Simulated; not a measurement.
A structure file:

```
Co Si
1.0
     4.38583    0.00000    0.00000
     0.00000    4.38583    0.00000
     0.00000    0.00000    4.38583
Co Si
4 4
Direct
  0.14564 0.14564 0.14564
  0.35436 0.85436 0.64564
  0.64564 0.35436 0.85436
  0.85436 0.64564 0.35436
  0.84333 0.84333 0.84333
  0.65667 0.15667 0.34333
  0.34333 0.65667 0.15667
  0.15667 0.34333 0.65667
```

What would you see if this were drawn?

Answer. The formula is CoSi. It is primitive cubic, space group P2_13 (No. 198). One cell contains 4 Co, 4 Si, 8 atoms in all. Co bonds to seven Si at 2.30 to 2.40 Å. The neighbours of Si are seven Co at 2.30 to 2.40 Å. Some metal-metal contacts may not be counted. The bonds build a three-dimensional framework.

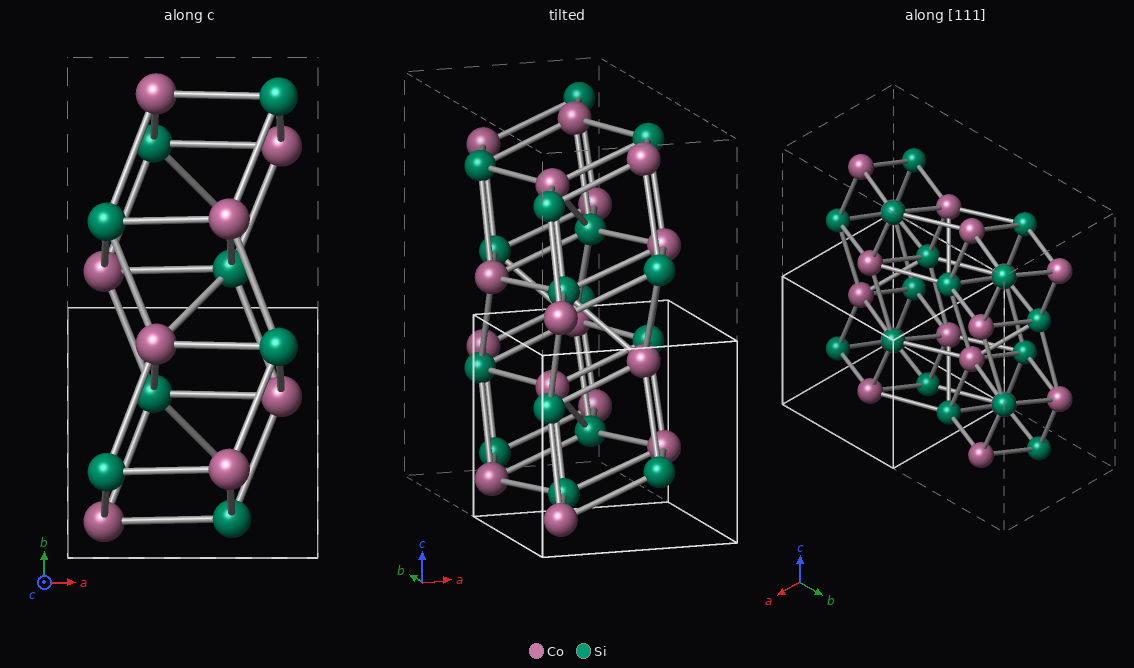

Ball-and-stick representation of a periodic structure, projected along the c axis, slightly off an axis and along [111]. 1×2×2 cells are drawn; the solid outline is the conventional unit cell.

The model was built from a structure as deposited in the Crystallography Open Database. Atoms and cell were optimised with DFT PBEsol, scalar-relativistic, plane waves, PAW.

Run time: a run of the PBEsol cell relaxation behind this (8 atoms in its input) took 43 s (wall time) on 2 threads of Intel Xeon Platinum 8488C (Sapphire Rapids), with a peak memory of 0.52 GiB. The host was shared with other jobs. The program was a development build.
